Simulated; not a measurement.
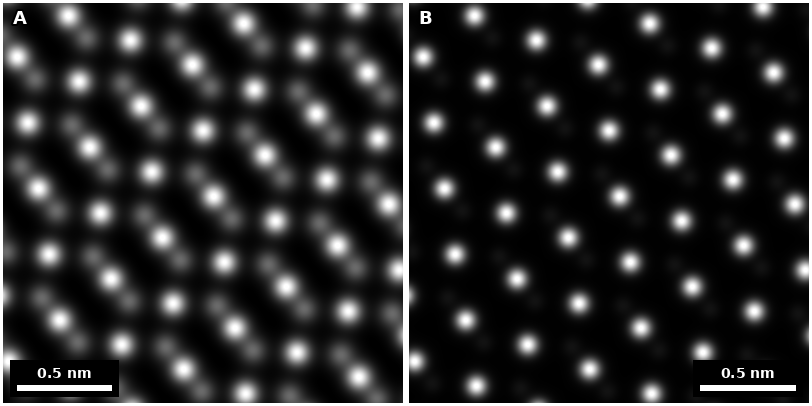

Two simulated images of the same area of PtS (P4_2/mmc, No. 131) along [100], with a probe of 0.84 Å. One is incoherent Z contrast (Z^1.7 per atom), the other the projected potential of neutral atoms blurred by the probe (iDPC-like, thin sample). Brightness is counted from the darkest point of the image. Structure used: the end point of a relaxation with the program, DFT PBE+D3(BJ), scalar-relativistic, plane waves, PAW.

**Which panel is which, and how can one tell?**

B is the Z-contrast image and A the potential image. The columns of 1 S per repeat reach about 7 % of the brightest peak (1 Pt) in B but about 41 % in A, mainly since the potential grows much more slowly with atomic number.

Time and hardware: the PBE+D3(BJ) cell relaxation behind this (4 atoms in its input) took 29 s of wall time on one thread of Intel Xeon Platinum 8375C (Ice Lake), with a peak memory of 0.51 GiB. The host was shared, and the program was a development build.
